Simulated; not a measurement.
# NaFeAs (P4/nmm): from the first guess to the electronic structure

Aim: bring NaFeAs (P4/nmm) to zero pressure, then compute its bands, density of states and charges.

Computed with an electronic-structure code (DFT PBE, scalar-relativistic, plane waves, PAW, unless a step's input says otherwise).

Spin polarisation is switched off on purpose; where the compound carries moments, volume, stiffness and gap are then not the real material's.

**What was measured.**

Neutron powder diffraction gives the crystal structure. At 295 K a stoichiometric powder is tetragonal, P4/nmm, with a = 3.9494 ± 0.0002 Å, c = 7.0396 ± 0.0008 Å and an Fe–As bond of 2.4366 ± 0.0005 Å [1]. A polycrystalline sample about 1.5% deficient in sodium, still tetragonal at 70 K, has a = 3.94481 ± 0.00003 Å, c = 6.99680 ± 0.00008 Å and Fe–As = 2.4282 ± 0.0004 Å [2].

At 2.5 K the stoichiometric powder was again refined as tetragonal, with no sign of a structural transition, giving a = 3.94729 ± 0.00002 Å, c = 6.99112 ± 0.00006 Å and Fe–As = 2.4281 ± 0.0002 Å [1]. The sodium-deficient sample, however, is orthorhombic (Cmma) at 5 K, its in-plane axes differing by about 0.4% [2]. The 2.5 K values therefore probably belong to the orthorhombic phase, as an average over its distortion, and their assignment to the tetragonal phase is doubtful. Their a exceeds the 70 K value by 0.0025 Å, far beyond the quoted errors; sodium content or instrument calibration may be the cause.

In the stoichiometric powder, c shrinks by 0.0485 Å (about 0.7%) between 295 K and 2.5 K, but a by only 0.0021 Å. Thermal expansion thus matters mainly for c when a static calculation is compared with the room-temperature cell. Zero-point motion leaves even the cold cell slightly larger than the static one.

Muon-spin rotation shows oscillations at all temperatures below about 40 K, from which antiferromagnetic order is concluded in no less than 90% of the stoichiometric sample [1]. Neutron diffraction on that material found no magnetic reflections at 2.5 K [1], whereas single-crystal neutron scans on sodium-deficient material show a magnetic peak at 5 K that is gone at 70 K [2]. The latter result supports the muon evidence.

DC magnetic susceptibility, measured in 50 Oe on the stoichiometric powder, shows diamagnetism setting in near 9 K [1]. The transition is broad, and the signal at 2 K corresponds to a superconducting fraction of only about 10% [1], so this onset does not establish bulk superconductivity.

Soft X-ray emission at the Fe L₃ edge places the Fermi level at 706.8 eV on the photon-energy scale, read from the second derivative of the non-resonant spectrum [3]. Aligning the density of states with the fitted components puts it about 0.8 eV lower [3], which is a fairer measure of the uncertainty than the last digit. A Kohn–Sham Fe 2p₃/₂ eigenvalue from a semilocal functional lies closer to the Fermi level than the measured energy.

Sources

[1] "Structure, antiferromagnetism and superconductivity of the layered iron arsenide NaFeAs" (2008, arXiv:0810.3214)
[2] "Structural and magnetic phase transitions in Na$_{1-\delta}$FeAs" (2009, arXiv:0905.0525)
[3] "The electronic structure of LiFeAs and NaFeAs probed by resonant inelastic x-ray scattering spectra" (2009, arXiv:0903.4901)

Compared below:

From “Structural and magnetic phase transitions in Na1-\deltaFeAs”, 2009, arxiv:0905.0525, for a powder of NaFeAs at 70 K: lattice constant a 3.94481 ± 0.00003 Å; lattice constant c 6.9968 ± 0.00008 Å.

The results are compared with them further down.

## (1) Starting point

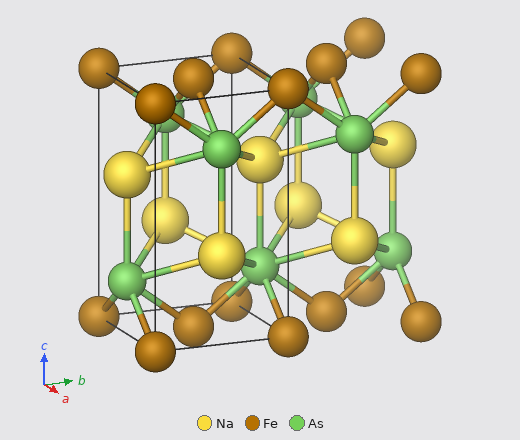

The starting structure, seen slightly off an axis (sodium yellow, iron orange, arsenic green). 1×2×1 cells are drawn. Atoms on the faces are drawn again on the opposite ones.

Coordinates:

```
CELL_PARAMETERS angstrom
3.94940 0.00000 0.00000
0.00000 3.94940 0.00000
0.00000 0.00000 7.03960
ATOMIC_POSITIONS crystal
Na 0.00000 0.50000 0.35718
Na 0.50000 0.00000 0.64282
Fe 0.00000 0.00000 0.00000
Fe 0.50000 0.50000 0.00000
As 0.50000 0.00000 0.21372
As 0.00000 0.50000 0.78628
```

## (2) Relaxing cell and atoms

The input, input.yaml:

```yaml
crystal:
  lattice:
    - [3.9494, 0.0, 0.0]
    - [0.0, 3.9494, 0.0]
    - [0.0, 0.0, 7.0396]
  atoms:
    - { symbol: Na, position: [0.0, 0.5, 0.3571843] }
    - { symbol: Na, position: [0.5, 0.0, 0.6428157] }
    - { symbol: Fe, position: [0.0, 0.0, 0.0] }
    - { symbol: Fe, position: [0.5, 0.5, 0.0] }
    - { symbol: As, position: [0.5, 0.0, 0.21371917] }
    - { symbol: As, position: [0.0, 0.5, 0.78628083] }
basis:
  ecutwfc: 420
  ecutrho_ratio: 4
kpoints:
  mp_grid: { grid: [10, 10, 6] }
hamiltonian:
  xc: pbe
scf:
  occupations: { method: gaussian, width: 0.05 }
output:
  forces: true
  stress: true
  eigenvalues: true
relax:
  f_tol: 0.01
  max_steps: 60
  cell: { stress_tol: 0.04 }
```

Run with:

```console
$ dft run input.yaml --threads 1 --pin off --max-ram 2560MiB --backend cpu --events-out ev --progress --plain --runs-dir out
```

What it wrote:

```text
Warning: RAYON_NUM_THREADS=1 ignored (pool sized by the plan → 1); use --threads N
Engine: dft, x86_64-unknown-linux-gnu
Pseudopotentials: kind: paw
Pseudopotential: Na, paw, valence charge 9, recommended cutoff 420 eV (normal), Na.paw
Pseudopotential: Fe, paw, valence charge 16, recommended cutoff 420 eV (normal), Fe.paw
Pseudopotential: As, paw, valence charge 15, recommended cutoff 420 eV (normal), As.paw
Functional definition: PBE
  parameter kappa = 0.804
  parameter beta = 0.06672455060314922
  exchange = pbe_x(kappa = kappa, mu = beta*pi^2/3)
  correlation = pbe_c(beta = beta)
Crystal: 6 atoms, lattice volume = 109.802 Å³
Basis set: ecut = 420 eV, 2159 PW (Γ), exchange–correlation on 54×54×96 points (8 copies of the dense FFT grid, shifted against one another)
Bands: 48, of which v1, the nominal top of the filled ones, is band 40 counted from 1 (39 counted from 0)
Symmetry: 16 space group operations
Space group: P4/nmm (ITA 129), of the structure as read, at distance tolerance 4.8e-5 Å
k-points: 84 of 600
Non-local potential: Na, projectors of the file, l = 0: 3, l = 1: 2, l = 2: 1
Non-local potential: Fe, projectors of the file, l = 0: 3, l = 1: 2, l = 2: 3, l = 3: 1
Non-local potential: As, projectors of the file, l = 0: 2, l = 1: 2, l = 2: 3, l = 3: 1
PAW form: soft (Blöchl's): semilocal exchange-correlation on the pseudo side does not see the compensation charge
PAW one-centre angular grid: Na, 110 points (default); XC on 64 Gauss nodes
PAW one-centre angular grid: Fe, 590 points (default); XC on 64 Gauss nodes
PAW one-centre angular grid: As, 590 points (default); XC on 64 Gauss nodes
Initial density: superposition of atomic densities (neutral atoms: chi_scale 0, normalization atom), corrected by the library's trained network
Initial wavefunctions: pseudopotential atomic-orbital guess
Functional: x = pbe(κ = 0.804, μ = 0.2195149727645171), c = pbe(β = 0.06672455060314922)
SCF iter   1: F=—  HF=-21647.200942 eV  |F-HF|=—  |Δ(HF+E_count)|=         —  Δρ=5.01e-3  dr2=1.92e-2  ethr=1.77e-3  ⟨swp⟩=6.2  Hψ=13689  notcnv=0  defer=1
preconditioner: auto → LDOS  [metal: Δε(μ)=0.037 eV  Ē_g=5.930 eV  σ=0.050 eV  W_gap=0.39  n_scr=36 (ndim 8)  ℏωp=18.8 eV  f_vac=0.088  D(μ)=2.97/eV (n_scr^D=16)  β→1.0]
SCF iter   2: F=—  HF=-21647.211286 eV  |F-HF|=—  |Δ(HF+E_count)|=   1.03e-2  Δρ=1.03e-2  dr2=9.28e-2  ethr=2.40e-5  ⟨swp⟩=2.4  Hψ=8398  notcnv=0  defer=229
SCF iter   3: F=—  HF=-21647.200685 eV  |F-HF|=—  |Δ(HF+E_count)|=   1.06e-2  Δρ=1.61e-3  dr2=2.66e-3  ethr=2.40e-5  ⟨swp⟩=2.0  Hψ=7367  notcnv=0  defer=229
SCF iter   4: F=—  HF=-21647.200462 eV  |F-HF|=—  |Δ(HF+E_count)|=   2.23e-4  Δρ=5.51e-4  dr2=8.57e-5  ethr=3.33e-6  ⟨swp⟩=2.0  Hψ=4408  notcnv=0  defer=229
SCF iter   5: F=—  HF=-21647.200473 eV  |F-HF|=—  |Δ(HF+E_count)|=   1.11e-5  Δρ=3.83e-5  dr2=1.39e-6  ethr=1.07e-7  ⟨swp⟩=1.7  Hψ=4150  notcnv=0  defer=229
SCF iter   6: F=-21647.200474 eV  HF=-21647.200474 eV  |F-HF|=6.50e-9  |Δ(HF+E_count)|=   5.69e-7  Δρ=6.82e-6  dr2=4.66e-8  ethr=1.25e-10  ⟨swp⟩=6.5  Hψ=17384  notcnv=0
SCF 1 converged in 6 iterations: F = -21647.200474 eV  dr2 = 4.66e-8
relax step   1: F+E_penalty+E_count = -21647.20047391 eV  Δ(F+E_penalty+E_count) = +0.000e0 eV  max|allowed force component| = 2.128e0 eV/Å  Δτ_max = 0.0000 Å  P = -7.111 GPa  Ω = 109.802 Å³  (6 SCF iters, dr2 threshold 1.00e-7 eV, accepted)
Crystal: 6 atoms, lattice volume = 107.026 Å³
Basis set: ecut = 420 eV, 2127 PW (Γ), exchange–correlation on 54×54×96 points (8 copies of the dense FFT grid, shifted against one another)
Initial density: handed on by an earlier stage of this run
Initial wavefunctions: those handed on with the density
iter 1 solved again at ethr=3.47e-4 eV; its pass at ethr=3.10e-3 eV (dr2=2.78e-1 eV) is discarded
SCF iter   1: F=—  HF=-21647.747400 eV  |F-HF|=—  |Δ(HF+E_count)|=         —  Δρ=1.57e-2  dr2=2.76e-1  ethr=3.47e-4  ⟨swp⟩=1.1  Hψ=18370  notcnv=0
preconditioner: auto → LDOS  [metal: Δε(μ)=0.007 eV  Ē_g=6.305 eV  σ=0.050 eV  W_gap=0.08  n_scr=36 (ndim 8)  ℏωp=19.0 eV  f_vac=0.114  D(μ)=4.18/eV (n_scr^D=36)  β→1.0]
SCF iter   2: F=—  HF=-21647.763543 eV  |F-HF|=—  |Δ(HF+E_count)|=   1.61e-2  Δρ=2.10e-2  dr2=3.81e-1  ethr=3.45e-4  ⟨swp⟩=3.1  Hψ=6033  notcnv=0
SCF iter   3: F=—  HF=-21647.713884 eV  |F-HF|=—  |Δ(HF+E_count)|=   4.97e-2  Δρ=1.79e-3  dr2=1.61e-3  ethr=3.45e-4  ⟨swp⟩=2.0  Hψ=5129  notcnv=0  defer=245
SCF iter   4: F=—  HF=-21647.713757 eV  |F-HF|=—  |Δ(HF+E_count)|=   1.27e-4  Δρ=8.11e-4  dr2=3.89e-4  ethr=2.01e-6  ⟨swp⟩=2.1  Hψ=7312  notcnv=0  defer=245
SCF iter   5: F=—  HF=-21647.713804 eV  |F-HF|=—  |Δ(HF+E_count)|=   4.73e-5  Δρ=4.78e-4  dr2=1.31e-4  ethr=4.86e-7  ⟨swp⟩=2.0  Hψ=6986  notcnv=0  defer=245
SCF iter   6: F=—  HF=-21647.713789 eV  |F-HF|=—  |Δ(HF+E_count)|=   1.52e-5  Δρ=2.11e-4  dr2=3.45e-5  ethr=1.63e-7  ⟨swp⟩=1.4  Hψ=3834  notcnv=0  defer=245
SCF iter   7: F=—  HF=-21647.713785 eV  |F-HF|=—  |Δ(HF+E_count)|=   4.12e-6  Δρ=6.53e-5  dr2=3.80e-6  ethr=4.31e-8  ⟨swp⟩=2.0  Hψ=4700  notcnv=0  defer=245
SCF iter   8: F=-21647.713785 eV  HF=-21647.713785 eV  |F-HF|=1.05e-8  |Δ(HF+E_count)|=   2.38e-7  Δρ=4.38e-6  dr2=1.43e-8  ethr=7.50e-10  ⟨swp⟩=8.8  Hψ=17197  notcnv=0
SCF 2 converged in 8 iterations: F = -21647.713785 eV  dr2 = 1.43e-8
relax step   2: F+E_penalty+E_count = -21647.71378487 eV  Δ(F+E_penalty+E_count) = -5.133e-1 eV  max|allowed force component| = 6.237e-1 eV/Å  Δτ_max = 0.1449 Å  P = -2.221 GPa  Ω = 107.026 Å³  energy of the carried Pulay correction = +4.096e-4 eV  (8 SCF iters, dr2 threshold 6.00e-7 eV, accepted)
Crystal: 6 atoms, lattice volume = 105.412 Å³
Basis set: ecut = 420 eV, 2087 PW (Γ), exchange–correlation on 54×54×96 points (8 copies of the dense FFT grid, shifted against one another)
iter 1 solved again at ethr=2.39e-5 eV; its pass at ethr=3.10e-3 eV (dr2=1.91e-2 eV) is discarded
SCF iter   1: F=—  HF=-21647.753995 eV  |F-HF|=—  |Δ(HF+E_count)|=         —  Δρ=4.93e-3  dr2=2.00e-2  ethr=2.39e-5  ⟨swp⟩=1.2  Hψ=17390  notcnv=0
preconditioner: auto → LDOS  [metal: Δε(μ)=0.001 eV  Ē_g=12.671 eV  σ=0.050 eV  W_gap=0.01  n_scr=36 (ndim 8)  ℏωp=22.9 eV  f_vac=0.122  D(μ)=4.20/eV (n_scr^D=36)  β→1.0]
SCF iter   2: F=—  HF=-21647.754353 eV  |F-HF|=—  |Δ(HF+E_count)|=   3.58e-4  Δρ=4.72e-3  dr2=1.48e-2  ethr=2.39e-5  ⟨swp⟩=2.0  Hψ=5874  notcnv=0
SCF iter   3: F=—  HF=-21647.752385 eV  |F-HF|=—  |Δ(HF+E_count)|=   1.97e-3  Δρ=1.99e-3  dr2=2.65e-3  ethr=1.85e-5  ⟨swp⟩=2.0  Hψ=5533  notcnv=0
SCF iter   4: F=—  HF=-21647.752023 eV  |F-HF|=—  |Δ(HF+E_count)|=   3.63e-4  Δρ=4.02e-4  dr2=8.37e-5  ethr=3.31e-6  ⟨swp⟩=2.0  Hψ=4528  notcnv=0
SCF iter   5: F=—  HF=-21647.752054 eV  |F-HF|=—  |Δ(HF+E_count)|=   3.12e-5  Δρ=1.30e-4  dr2=1.60e-5  ethr=1.05e-7  ⟨swp⟩=1.3  Hψ=4061  notcnv=0
SCF iter   6: F=—  HF=-21647.752053 eV  |F-HF|=—  |Δ(HF+E_count)|=   9.67e-7  Δρ=3.00e-5  dr2=1.05e-6  ethr=2.00e-8  ⟨swp⟩=1.9  Hψ=4297  notcnv=0
SCF iter   7: F=-21647.752053 eV  HF=-21647.752053 eV  |F-HF|=4.06e-8  |Δ(HF+E_count)|=   1.08e-7  Δρ=7.74e-6  dr2=5.44e-8  ethr=7.50e-10  ⟨swp⟩=4.6  Hψ=13710  notcnv=0
SCF 3 converged in 7 iterations: F = -21647.752053 eV  dr2 = 5.44e-8
relax step   3: F+E_penalty+E_count = -21647.75205309 eV  Δ(F+E_penalty+E_count) = -3.827e-2 eV  max|allowed force component| = 9.581e-2 eV/Å  Δτ_max = 0.0562 Å  P = +0.691 GPa  Ω = 105.412 Å³  energy of the carried Pulay correction = +6.526e-4 eV  (7 SCF iters, dr2 threshold 6.00e-7 eV, accepted)
[... 10 lines left out ...]
relax step   4: F+E_penalty+E_count = -21647.75379645 eV  Δ(F+E_penalty+E_count) = -1.743e-3 eV  max|allowed force component| = 8.970e-3 eV/Å  Δτ_max = 0.0034 Å  P = -0.003 GPa  Ω = 106.122 Å³  energy of the carried Pulay correction = +5.452e-4 eV  (5 SCF iters, dr2 threshold 6.00e-7 eV, accepted)
Initial wavefunctions: pseudopotential atomic-orbital guess (no wavefunctions were taken with the density)
iter 1 solved again at ethr=1.19e-7 eV; its pass at ethr=3.10e-3 eV (dr2=9.51e-5 eV) is discarded
SCF iter   1: F=—  HF=-21647.753185 eV  |F-HF|=—  |Δ(HF+E_count)|=         —  Δρ=3.79e-5  dr2=5.14e-7  ethr=1.19e-7  ⟨swp⟩=3.0  Hψ=22858  notcnv=0
preconditioner: auto → LDOS  [metal: Δε(μ)=0.014 eV  Ē_g=6.366 eV  σ=0.050 eV  W_gap=0.15  n_scr=36 (ndim 8)  ℏωp=19.1 eV  f_vac=0.122  D(μ)=4.20/eV (n_scr^D=36)  β→1.0]
SCF iter   2: F=—  HF=-21647.753241 eV  |F-HF|=—  |Δ(HF+E_count)|=   5.61e-5  Δρ=3.04e-5  dr2=1.22e-6  ethr=6.42e-10  ⟨swp⟩=2.0  Hψ=7399  notcnv=0
SCF iter   3: F=—  HF=-21647.753241 eV  |F-HF|=—  |Δ(HF+E_count)|=   1.69e-7  Δρ=1.81e-5  dr2=2.30e-7  ethr=6.42e-10  ⟨swp⟩=2.0  Hψ=6559  notcnv=0
SCF iter   4: F=—  HF=-21647.753241 eV  |F-HF|=—  |Δ(HF+E_count)|=   2.61e-8  Δρ=3.32e-6  dr2=7.62e-9  ethr=2.88e-10  ⟨swp⟩=2.0  Hψ=4576  notcnv=0
SCF iter   5: F=—  HF=-21647.753241 eV  |F-HF|=—  |Δ(HF+E_count)|=   3.44e-9  Δρ=1.08e-6  dr2=1.51e-9  ethr=9.53e-12  ⟨swp⟩=2.0  Hψ=6557  notcnv=0
SCF iter   6: F=-21647.753241 eV  HF=-21647.753241 eV  |F-HF|=4.00e-11  |Δ(HF+E_count)|=  3.27e-11  Δρ=3.09e-7  dr2=3.78e-11  ethr=1.00e-12  ⟨swp⟩=3.8  Hψ=15406  notcnv=0
SCF 5 converged in 6 iterations: F = -21647.753241 eV  dr2 = 3.78e-11
relax step   5: F+E_penalty+E_count = -21647.75324084 eV  Δ(F+E_penalty+E_count) = +5.556e-4 eV  max|allowed force component| = 8.912e-3 eV/Å  Δτ_max = 0.0000 Å  P = -0.000 GPa  Ω = 106.122 Å³  stress off target by 1.90e-2 GPa  SCF on the basis re-selected at this cell (its energy is not comparable with the rows above)  (6 SCF iters)
basis re-selected at this cell: Δ(F+E_penalty+E_count) = +5.556e-4 eV, ΔP = +0.003 GPa vs the last step (what re-selecting the basis moved, of the pressure what is left beyond the Pulay correction that the steps carried, after the strain that the cell walked since its last selection, with what the two solves' SCF thresholds leave and, on support functions, any second-order correction that the steps lacked; it is no measure of the basis error at this ecutwfc). This SCF's stress stands 1.90e-2 GPa from its target on what of the cell is left free (relax.cell.stress_tol is 4.00e-2 GPa) and its largest allowed force component is 8.91e-3 eV/Å (relax.f_tol is 1.00e-2 eV/Å): within both
SCF converged after 6 iterations
Free energy (F): -21647.753241 eV
Harris-Foulkes:  -21647.753241 eV  (|F-HF|=4.00e-11)
Internal energy: -21647.747996 eV  (E = F + TS)
E sigma→0 (E₀):  -21647.750619 eV
Entropy (-TS):   -0.005245 eV (-0.874 meV/atom)
Fermi energy:    9.998870 eV
--- Per-component energies (eV) ---
  E_band       = -1483.048714
  E_kinetic    = 1161.567108
  E_local      = -14105.974290  (includes V_loc(G=0)·N_el)
  E_nonlocal   = -673.470963
  E_hartree    = 6459.321592
  E_xc         = -475.045014
  E_vxc        = -566.380652  (∫ρ·V_xc dr)
  E_paw        = -6931.364859  (= ΣΔE_a)
  E_vpaw       = -217.434711  (= ΣTr[D̂ρ^β])
  E_aug_tail   = 0.001641  (compensation charges beyond the density's cutoff)
  E_ewald      = -7082.783212
  E_smearing   = -0.005245  (= −TS)
  E_closure    = 0.000000  (closes the sum)
  Σ components = -21647.753241   (vs F -21647.753241, Δ=0.00e0)
--- Forces (eV/Å), atoms counted from 1 ---
  atom   1  Na    -0.00000000     0.00000000    -0.00121024
  atom   2  Na     0.00000000     0.00000000     0.00121024
  atom   3  Fe     0.00000000     0.00000000     0.00000000
  atom   4  Fe    -0.00000000    -0.00000000     0.00000000
  atom   5  As     0.00000000     0.00000000    -0.00891208
  atom   6  As    -0.00000000     0.00000000     0.00891208
  max |Σ_I F_I| component: 1.73e-18 eV/Å
--- Stress (GPa, compression-positive) ---
        0.009419       0.000000       0.000000
        0.000000       0.009419      -0.000000
        0.000000      -0.000000      -0.019012
  P = ⅓ Tr σ = -0.0001 GPa (-0.001 kbar)
--- Band table (eV; the first three rows and the last of 84) ---
  k-point 0: bands = ["-76.4115", "-76.3956", "-42.6229", "-42.6229", "-42.5409", "-42.5409", "-42.4609", "-42.4588", "-42.3788", "-42.3616", "-25.3544", "-25.3516", "-25.3458", "-25.3458", "-25.3452", "-25.3452", "-25.3415", "-25.3400", "-25.3321", "-25.3319", "-14.4022", "-14.4022", "-14.3826", "-14.3826", "-14.3796", "-14.3563", "-2.3397", "-0.9417", "5.0031", "5.9800", "6.7916", "6.7916", "7.5636", "7.5636", "7.7829", "9.3393", "9.3980", "10.0455", "10.2232", "10.2232", "10.7445", "11.6362", "11.6875", "12.9574", "12.9574", "14.1965", "14.4581", "15.1745"]
  k-point 1: bands = ["-76.4115", "-76.3956", "-42.6229", "-42.6229", "-42.5409", "-42.5409", "-42.4613", "-42.4583", "-42.3788", "-42.3616", "-25.3544", "-25.3516", "-25.3457", "-25.3457", "-25.3452", "-25.3452", "-25.3415", "-25.3400", "-25.3321", "-25.3319", "-14.4022", "-14.4022", "-14.3826", "-14.3826", "-14.3793", "-14.3566", "-2.3236", "-0.9693", "5.0776", "5.9350", "6.7872", "6.7872", "7.5716", "7.5716", "7.7829", "9.3805", "9.4050", "10.0454", "10.2275", "10.2275", "10.7445", "10.8816", "12.5382", "12.8881", "12.8881", "14.2012", "14.4041", "15.1303"]
  k-point 2: bands = ["-76.4115", "-76.3956", "-42.6229", "-42.6229", "-42.5409", "-42.5409", "-42.4620", "-42.4576", "-42.3788", "-42.3616", "-25.3544", "-25.3516", "-25.3457", "-25.3457", "-25.3453", "-25.3453", "-25.3415", "-25.3400", "-25.3321", "-25.3319", "-14.4022", "-14.4022", "-14.3826", "-14.3826", "-14.3788", "-14.3572", "-2.2895", "-1.0259", "5.2672", "5.8036", "6.7785", "6.7785", "7.5873", "7.5873", "7.7830", "9.4191", "9.5103", "10.0452", "10.2364", "10.2364", "10.2754", "10.7444", "12.7616", "12.7616", "13.3721", "14.1856", "14.2915", "15.0686"]
  k-point 83: bands = ["-76.4034", "-76.4034", "-42.6338", "-42.6338", "-42.5329", "-42.5329", "-42.4582", "-42.4582", "-42.3704", "-42.3704", "-25.3505", "-25.3505", "-25.3489", "-25.3489", "-25.3459", "-25.3459", "-25.3413", "-25.3413", "-25.3311", "-25.3311", "-14.4188", "-14.4188", "-14.3910", "-14.3910", "-14.3643", "-14.3643", "-0.6853", "-0.6853", "4.8172", "4.8172", "6.8633", "6.8633", "7.5183", "7.5183", "8.4483", "8.4483", "8.5940", "8.5940", "9.4635", "9.4635", "9.8267", "9.8267", "11.0540", "11.0540", "14.0133", "14.0133", "15.1563", "15.1563"]
--- Relaxed structure (4 steps of the walk, 4 accepted, 1 SCFs on fresh bases) ---
  F+E_penalty+E_count = -21647.75324084 eV   max|allowed force component| = 8.912e-3 eV/Å   (the final SCF, on the basis selected at the relaxed cell)
  cell:  # Å, volume = 106.1221 Å³
    - [3.9176191617896508, 5.782879538681385e-34, -8.418681285496678e-33]
    - [1.0175882450040207e-34, 3.9176191617896508, 2.6606209723031954e-33]
    - [-1.670463809580611e-32, 4.74241844245343e-33, 6.914509842395839]
  atoms:
    - { symbol: Na, position: [-8.086883639140544e-34, 0.49999999999999994, 0.347038938810292] }
    - { symbol: Na, position: [0.49999999999999994, 2.031880311341846e-34, 0.6529610611897079] }
    - { symbol: Fe, position: [-4.185673441364199e-34, -2.844632435878583e-34, -6.571295626557595e-19] }
    - { symbol: Fe, position: [0.49999999999999994, 0.49999999999999994, -6.5712956265575955e-19] }
    - { symbol: As, position: [0.49999999999999994, 1.056577761897759e-34, 0.1856330193566973] }
    - { symbol: As, position: [1.849011083321079e-33, 0.49999999999999994, 0.8143669806433027] }
```

Wall time 68 s (1 thread of Intel Xeon 6975P-C (Granite Rapids), shared host); peak memory 0.63 GiB.

How the relaxation went:

```tsv
step	energy from step 1 (meV/atom)	largest force component (eV/Å)	pressure (GPa)	volume (Å³/atom)
1	0.0	2.128	-7.11	18.300
2	-85.6	0.624	-2.22	17.838
3	-91.9	0.096	0.69	17.569
4	-92.2	0.009	0.00	17.687
5	-92.1	0.009	0.00	17.687
```

Step 1 is the start. Step 5 repeats the geometry before it on a plane-wave basis chosen anew for the final cell, which shifts the energy by +0.1 meV/atom.

Result: volume 17.687 Å³/atom, pressure 0.00 GPa, a metal on this mesh.

## (3) The cell, before and after

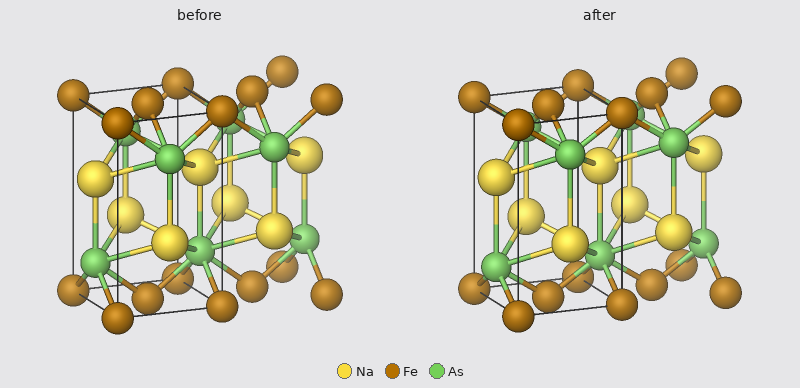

The structure before (left) and after (right), at one scale.

How the cell compares, before and after:

| cell as typed | before | after | change |
| --- | --- | --- | --- |
| a (Å) | 3.949 | 3.918 | -0.8 % |
| b (Å) | 3.949 | 3.918 | -0.8 % |
| c (Å) | 7.040 | 6.915 | -1.8 % |
| volume (Å³/atom) | 18.300 | 17.687 | -3.4 % |
| shortest distance (Å) | 2.483 | 2.342 | -5.7 % |
| space group | P4/nmm | P4/nmm | same |

[end of part 1 of 2]
